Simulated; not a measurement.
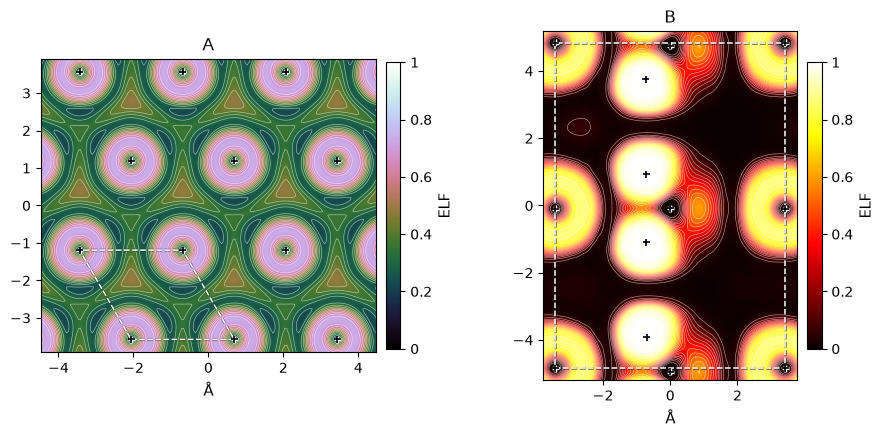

The electron localisation function of 2 systems, each on a plane through atoms (crosses mark nuclei in the plane).

All numbers below come from DFT PBEsol, scalar-relativistic, plane waves, PAW.

System 1: Rb₄B₄H₁₅ (cell with a defect), the (110) plane of the calculation cell. Computed without spin polarisation.

```xyz
23
Lattice="6.8542 0.0000 0.0000 0.0000 -6.8542 0.0000 0.0000 0.0000 -6.8542" Properties=species:S:1:pos:R:3 pbc="T T T"
Rb    0.1213    0.0000    0.0000
Rb    3.4218   -3.4271    0.0000
Rb    3.4218    0.0000   -3.4271
Rb    0.0045   -3.4271   -3.4271
B     3.2472    0.0000    0.0000
B     6.8390   -3.4271    0.0000
B     6.8390    0.0000   -3.4271
B     3.4367   -3.4271   -3.4271
H     0.6989   -2.7289   -6.1290
H     0.6989   -6.1290   -2.7289
H     4.1469   -2.7132   -2.7132
H     4.4506    0.0000    0.0000
H     0.6989   -4.1253   -0.7252
H     0.6989   -0.7252   -4.1253
H     4.1469   -4.1410   -4.1410
H     2.6435   -0.7446   -6.1096
H     6.1270   -4.1541   -6.1546
H     6.1270   -0.6996   -2.7001
H     2.7224   -4.1395   -2.7147
H     2.6435   -6.1096   -0.7446
H     6.1270   -2.7001   -0.6996
H     6.1270   -6.1546   -4.1541
H     2.7224   -2.7147   -4.1395
```

System 2: Re, the (001) plane of the calculation cell. Space group P6₃/mmc; a cell that goes back to a database of computed crystals (as listed there, or changed since), not necessarily the ambient phase; computed without spin polarisation.

```
Re
1.0
     2.74932    0.00016    0.00007
    -1.37453    2.38085   -0.00014
     0.00000   -0.00022    8.89405
Re
4
Cartesian
  0.0000 1.5872 1.1112
  0.0000 1.5870 5.5584
  1.3748 0.7938 3.3356
  1.3748 0.7935 7.7827
```

Match each panel to its system.

Answer. Panel A is system 2, Re: the plane holds Re. Re–Re (2.75 Å): the ELF is about 0.40 at the midpoint. Panel B is system 1, Rb₄B₄H₁₅: the plane holds Rb, B and H.

Wall time of the runs: PBEsol relaxation (23 atoms), 71 s on 4 threads; PBEsol cell relaxation (4 atoms), 7.6 min on one thread. They ran on Arm Neoverse V1. Launch command of the longer: `dft run input.yaml --threads 1 --pin off --max-ram 2560MiB --backend cpu --events-out ev --progress --plain --runs-dir out`. This isn't a like-for-like benchmark. The hosts were shared, and the program was a development build.
